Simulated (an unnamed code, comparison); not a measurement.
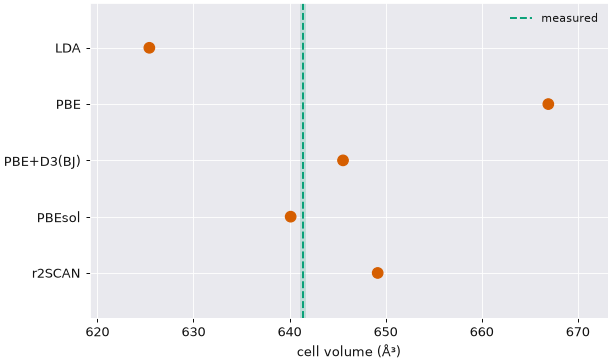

**Figure.** Volume of the conventional cell by several levels of theory beside the measured value for LaPt₄Ge₁₂, space group Im-3 (No. 204).

The measurement: synchrotron powder XRD in diamond anvil cell; powdered single crystals.

Settings: LDA: 420 eV, k mesh 6×6×6, own relaxed cell; PBE: 420 eV, k mesh 6×6×6, own relaxed cell; PBE+D3(BJ): 420 eV, k mesh 6×6×6, own relaxed cell; PBEsol: 420 eV, k mesh 6×6×6, own relaxed cell; r2SCAN: 500 eV, k mesh 6×6×6, own relaxed cell.

The measured value is 641.44 ± 0.3 Å³. Nearest: PBEsol. From nearest to farthest: PBEsol 640.1 (−0.2 %); PBE+D3(BJ) 645.6 (+0.6 %); r2SCAN 649.2 (+1.2 %); LDA 625.4 (−2.5 %); PBE 666.9 (+4.0 %) (values in Å³). The measurement lies within the span of the levels: LDA falls short and PBE overshoots, the usual pattern of over- and underbinding.

Method: density functional and related methods for the ideal system with static nuclei, beside a published experiment (unnamed code).

- measurement temperature: 300 K

Note: about the measurement: zero-pressure value extrapolated from Birch-Murnaghan fit to room-temperature high-pressure powder XRD; about the measurement and the calculation: same conventional cubic cell volume at zero pressure; measured at 300 K from an equation-of-state fit, computed with static nuclei.

Wall time of the runs with 17 atoms in the input, where recorded: PBE single point, 5.2 s; PBE+D3(BJ) cell relaxation, 58 s; PBEsol cell relaxation, 59 s; PBE cell relaxation, 65 s; LDA cell relaxation, 79 s; r2SCAN cell relaxation, 1.7 min. They ran on 4 threads of Intel Xeon Platinum 8488C (Sapphire Rapids). Each time covers all that its run computed. The hosts were shared, so the times are rough. The unnamed code was a development build.
